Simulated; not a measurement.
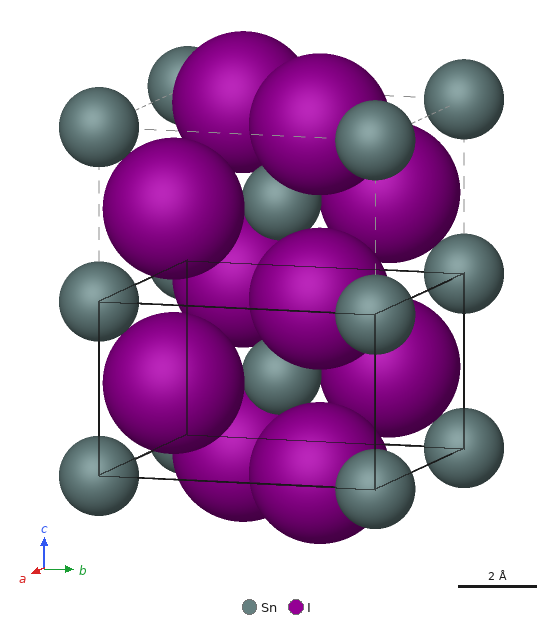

Structure drawing (space-filling), viewed slightly off an axis. The structure is repeated 1×1×2 times; solid lines mark one conventional unit cell.

SnI$_{2}$, space group P4_2/mnm (No. 136), a = 7.53 Å, b = 7.53 Å, c = 4.57 Å, α = 90.00°, β = 90.00°, γ = 90.00°.

Results below were computed with DFT, r2SCAN+rVV10, plane waves, PAW; the settings were a kinetic-energy cutoff of 500 eV, k-mesh 4×4×6, Fermi-Dirac smearing of 0.03 eV, no spin polarisation.

### What does the calculation say: metal or gapped?

A semiconductor at this level, with a gap of 1.17 eV, indirect; the smallest direct gap is 1.69 eV.

The model was built from a structure listed in the Materials Project. This is the structure after a relaxation with DFT, r2SCAN+rVV10, plane waves, PAW.

Cost: the r2SCAN+rVV10 relaxation behind this (6 atoms in its input) took 35 s on 2 threads of AMD EPYC 9R45 (Zen 5), with a peak memory of 1.5 GiB. The host was shared, and the program was a development build.
